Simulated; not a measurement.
**Single-point calculation of NiSi (part 2 of 2)**

The same run, continued: NiSi (slab, 28 atoms in the cell); DFT, PBEsol, plane waves, PAW, no spin polarisation; cutoff 420 eV, 7×6×1 k-mesh, Gaussian smearing of 0.1 eV. The structure derives from an entry of the Crystallography Open Database. Some settings of this run were made unusual or wrong on purpose.

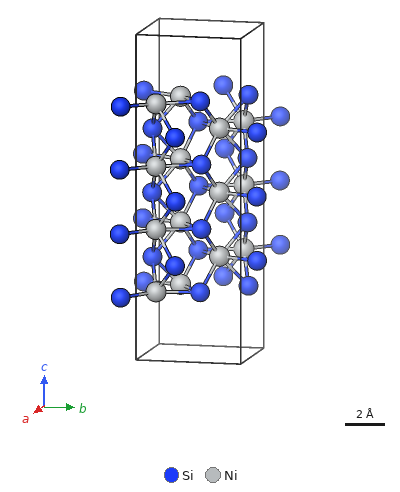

**Figure 1.** The structure as given in the input (ball-and-stick view of the cell of the calculation, with the vacuum cut short, seen slightly off an axis; bonded neighbours outside the cell are drawn too). An atom can appear more than once, as a periodic image.

## Output, continued
```
  k-point 0: bands = ["-99.0321", "-99.0270", "-99.0144", "-99.0143", "-99.0092", "-99.0092", "-98.9781", "-98.9781", "-98.9728", "-98.9728", "-98.3678", "-98.3678", "-98.3626", "-98.3626", "-59.8419", "-59.8361", "-59.8168", "-59.8129", "-59.8128", "-59.8075", "-59.7741", "-59.7590", "-59.7590", "-59.7549", "-59.7546", "-59.7534", "-59.7514", "-59.7473", "-59.7458", "-59.7431", "-59.7412", "-59.7341", "-59.7301", "-59.7281", "-59.7244", "-59.7193", "-59.7074", "-59.7073", "-59.6998", "-59.6997",
      "-59.6994", "-59.6993", "-59.6840", "-59.6840", "-59.3189", "-59.3189", "-59.2964", "-59.2964", "-59.1170", "-59.1170", "-59.0801", "-59.0801", "-58.9659", "-58.9659", "-58.9622", "-58.9621", "-8.5198", "-7.8039", "-6.6701", "-5.1840", "-5.0814", "-4.5237", "-3.8712", "-3.7097", "-3.5617", "-3.2912", "-3.2560", "-3.0456", "-2.6606", "-2.5426", "-1.9872", "-1.6585", "-1.6568", "-1.5222", "-1.4213", "-1.0064", "-0.9462", "-0.5448", "-0.4385", "-0.4175",
      "-0.3917", "-0.0807", "-0.0107", "0.1382", "0.1785", "0.2013", "0.2319", "0.3854", "0.5226", "0.6320", "0.6519", "0.7886", "0.7992", "0.8167", "0.9260", "0.9358", "1.0084", "1.0364", "1.0652", "1.0823", "1.1903", "1.2636", "1.2807", "1.3222", "1.3277", "1.4024", "1.4311", "1.4344", "1.4493", "1.5202", "1.5635", "1.6277", "1.7150", "1.7190", "1.7462", "1.8515", "1.9483", "1.9605", "2.0392", "2.0575",
      "2.0935", "2.1313", "2.1509", "2.1983", "2.2205", "2.2758", "2.3114", "2.3209", "2.3476", "2.3539", "2.4090", "2.4456", "2.4876", "2.5277", "2.5952", "2.6598", "2.7075", "2.7080", "2.8096", "2.8329", "2.9625", "2.9901", "3.0062", "3.0692", "3.2155", "3.3970", "3.4256", "3.5630", "3.6080", "3.6574", "3.6601", "3.8002", "3.8089", "4.0123", "4.0693", "4.2829", "4.3665", "4.8175", "5.0345", "5.3206",
      "5.4017", "5.6175", "5.7906", "5.9549", "6.1213", "6.4145", "6.5021", "6.6898", "7.0017", "7.0665", "7.3249", "7.5781", "7.5790", "7.8773", "8.2023", "8.3305", "8.3607", "8.4190", "8.5146", "8.6025", "8.7412", "8.8920", "8.9812", "9.2602", "9.2658"]
  k-point 1: bands = ["-99.0321", "-99.0270", "-99.0144", "-99.0143", "-99.0092", "-99.0092", "-98.9781", "-98.9781", "-98.9728", "-98.9728", "-98.3678", "-98.3678", "-98.3626", "-98.3626", "-59.8418", "-59.8362", "-59.8169", "-59.8129", "-59.8125", "-59.8078", "-59.7741", "-59.7588", "-59.7587", "-59.7553", "-59.7545", "-59.7542", "-59.7508", "-59.7471", "-59.7460", "-59.7432", "-59.7412", "-59.7339", "-59.7298", "-59.7283", "-59.7246", "-59.7192", "-59.7074", "-59.7073", "-59.7001", "-59.7000",
      "-59.6991", "-59.6991", "-59.6840", "-59.6840", "-59.3189", "-59.3189", "-59.2964", "-59.2964", "-59.1170", "-59.1170", "-59.0801", "-59.0801", "-58.9659", "-58.9659", "-58.9622", "-58.9621", "-8.3900", "-7.6772", "-6.5496", "-5.6510", "-5.1185", "-4.9900", "-4.1274", "-3.5786", "-3.3608", "-3.2380", "-3.1383", "-2.9724", "-2.7772", "-2.5775", "-2.1267", "-1.8425", "-1.3730", "-1.2649", "-1.1687", "-1.1115", "-0.6916", "-0.5553", "-0.5133", "-0.2584",
      "-0.2048", "-0.1905", "-0.0169", "0.1763", "0.1808", "0.1855", "0.2354", "0.3489", "0.4460", "0.4700", "0.5849", "0.6642", "0.8197", "0.8218", "0.8744", "0.8881", "0.9778", "1.0304", "1.0841", "1.0954", "1.1807", "1.2535", "1.3029", "1.3117", "1.3244", "1.3802", "1.4088", "1.4275", "1.4765", "1.5276", "1.5599", "1.6858", "1.7118", "1.7289", "1.7632", "1.7892", "1.7968", "1.9539", "2.0807", "2.1188",
      "2.1253", "2.1833", "2.2011", "2.2208", "2.2457", "2.2696", "2.2702", "2.2987", "2.3021", "2.3914", "2.3921", "2.4389", "2.5341", "2.5451", "2.5830", "2.6460", "2.6806", "2.6903", "2.8529", "2.8646", "2.9504", "3.0397", "3.0774", "3.0782", "3.2205", "3.2766", "3.3068", "3.5109", "3.5378", "3.6635", "3.7378", "3.8643", "3.9145", "3.9467", "4.1194", "4.2754", "4.3296", "4.7099", "4.8285", "5.4849",
      "5.5465", "5.6132", "6.1714", "6.2211", "6.4312", "6.5211", "6.6033", "6.6743", "6.9202", "7.0871", "7.2781", "7.5134", "7.8468", "7.8917", "8.0125", "8.3427", "8.5059", "8.5612", "8.6518", "8.7977", "8.9076", "8.9746", "9.2292", "9.2879", "9.4560"]
  k-point 2: bands = ["-99.0321", "-99.0270", "-99.0144", "-99.0143", "-99.0092", "-99.0092", "-98.9781", "-98.9781", "-98.9728", "-98.9728", "-98.3678", "-98.3678", "-98.3626", "-98.3626", "-59.8415", "-59.8364", "-59.8170", "-59.8128", "-59.8117", "-59.8085", "-59.7741", "-59.7583", "-59.7581", "-59.7562", "-59.7555", "-59.7541", "-59.7501", "-59.7471", "-59.7461", "-59.7435", "-59.7414", "-59.7334", "-59.7290", "-59.7286", "-59.7251", "-59.7190", "-59.7073", "-59.7072", "-59.7004", "-59.7003",
      "-59.6989", "-59.6988", "-59.6841", "-59.6841", "-59.3189", "-59.3189", "-59.2964", "-59.2964", "-59.1170", "-59.1170", "-59.0801", "-59.0801", "-58.9659", "-58.9659", "-58.9622", "-58.9621", "-8.0057", "-7.3027", "-6.5663", "-6.1911", "-5.9076", "-4.8826", "-4.7411", "-3.6265", "-3.2976", "-3.0993", "-2.9237", "-2.8031", "-2.6701", "-2.6327", "-2.2388", "-1.7567", "-1.4499", "-1.3590", "-1.0580", "-0.9245", "-0.6944", "-0.6011", "-0.4499", "-0.4190",
      "-0.0323", "-0.0129", "0.0601", "0.1682", "0.1742", "0.2633", "0.3160", "0.3685", "0.4425", "0.6018", "0.6626", "0.6667", "0.7386", "0.7759", "0.8954", "0.9513", "1.0489", "1.0938", "1.1154", "1.1309", "1.1994", "1.2162", "1.2616", "1.2621", "1.3083", "1.3649", "1.3657", "1.4002", "1.4151", "1.4574", "1.4852", "1.5889", "1.5986", "1.6746", "1.7566", "1.7692", "1.8958", "1.9987", "2.0308", "2.0760",
      "2.0879", "2.1344", "2.1691", "2.1878", "2.2178", "2.3013", "2.3203", "2.3372", "2.3570", "2.3802", "2.4234", "2.4984", "2.5500", "2.6017", "2.6237", "2.6351", "2.7109", "2.7121", "2.8208", "2.8386", "2.8914", "2.9755", "2.9764", "3.0318", "3.1647", "3.2182", "3.2817", "3.4697", "3.5749", "3.7103", "3.8634", "3.8933", "3.9805", "4.0829", "4.1824", "4.4832", "4.4839", "4.8513", "4.9105", "5.3022",
      "5.5270", "5.7002", "6.1288", "6.2544", "6.4580", "6.6259", "6.6416", "6.7051", "7.0961", "7.1505", "7.3397", "7.4873", "7.8432", "8.1746", "8.5178", "8.5674", "8.6843", "8.8745", "9.1264", "9.1549", "9.2603", "9.3396", "9.4512", "9.6402", "9.6750"]
  k-point 15: bands = ["-99.0301", "-99.0290", "-99.0124", "-99.0123", "-99.0112", "-99.0112", "-98.9760", "-98.9760", "-98.9748", "-98.9748", "-98.3658", "-98.3658", "-98.3646", "-98.3646", "-59.8396", "-59.8385", "-59.8157", "-59.8148", "-59.8107", "-59.8102", "-59.7563", "-59.7558", "-59.7553", "-59.7540", "-59.7524", "-59.7474", "-59.7466", "-59.7413", "-59.7334", "-59.7333", "-59.7322", "-59.7301", "-59.7287", "-59.7268", "-59.7212", "-59.7210", "-59.7199", "-59.7195", "-59.7101", "-59.7100",
      "-59.7015", "-59.7015", "-59.7007", "-59.7006", "-59.3096", "-59.3096", "-59.3046", "-59.3046", "-59.1031", "-59.1031", "-59.0948", "-59.0948", "-58.9646", "-58.9646", "-58.9638", "-58.9638", "-6.6649", "-6.6587", "-6.0445", "-6.0071", "-5.1803", "-5.1769", "-5.0708", "-4.9931", "-4.5657", "-4.5204", "-3.8633", "-3.7793", "-3.7182", "-3.5930", "-1.8503", "-1.7342", "-1.6399", "-1.5547", "-0.6798", "-0.6504", "-0.4886", "-0.4851", "-0.3966", "-0.3873",
      "-0.1104", "-0.0683", "0.2621", "0.2868", "0.4653", "0.4757", "0.5370", "0.5476", "0.6671", "0.6743", "0.6769", "0.6904", "0.8737", "0.9531", "0.9859", "0.9878", "1.0423", "1.0478", "1.0750", "1.1221", "1.2355", "1.2428", "1.2728", "1.3839", "1.4111", "1.4176", "1.4233", "1.4421", "1.5806", "1.6025", "1.6195", "1.6558", "1.7110", "1.7627", "1.7672", "1.7913", "1.8563", "1.8835", "1.8850", "1.8990",
      "2.0598", "2.0844", "2.0962", "2.1524", "2.1846", "2.1865", "2.1878", "2.1993", "2.3168", "2.3454", "2.3483", "2.3935", "2.5755", "2.5763", "2.5927", "2.6248", "2.6869", "2.7020", "2.7039", "2.7084", "2.8792", "2.9464", "2.9892", "2.9977", "3.2991", "3.3944", "3.4916", "3.5176", "3.8028", "3.8137", "4.4334", "4.6091", "5.0514", "5.0638", "5.1891", "5.2492", "5.4199", "5.4832", "6.0441", "6.0964",
      "6.1948", "6.3255", "6.4193", "6.4718", "6.5652", "6.7118", "6.9340", "7.0217", "7.1240", "7.4018", "7.7651", "7.7930", "7.8738", "7.8886", "8.0915", "8.2016", "8.3607", "8.5881", "8.7123", "8.8253", "8.8561", "8.8700", "9.3449", "9.4266", "9.5719"]
settings of this run that can trade accuracy for cost: basis.ecutrho_ratio < 4. Do not mix this run's numbers with those of runs without the same settings; the input reference describes each key
```

The run behind this (28 atoms in its input) took 83 s of wall time on 4 threads of Intel Xeon Platinum 8259CL (Skylake/Cascade Lake), with a peak memory of 3.1 GiB. Launch command: `dft run input.yaml --threads 4 --pin off --max-ram 10240MiB --backend cpu --events-out ev --progress --plain --runs-dir out`. The host was shared, so the time is rough. The program was a development build.
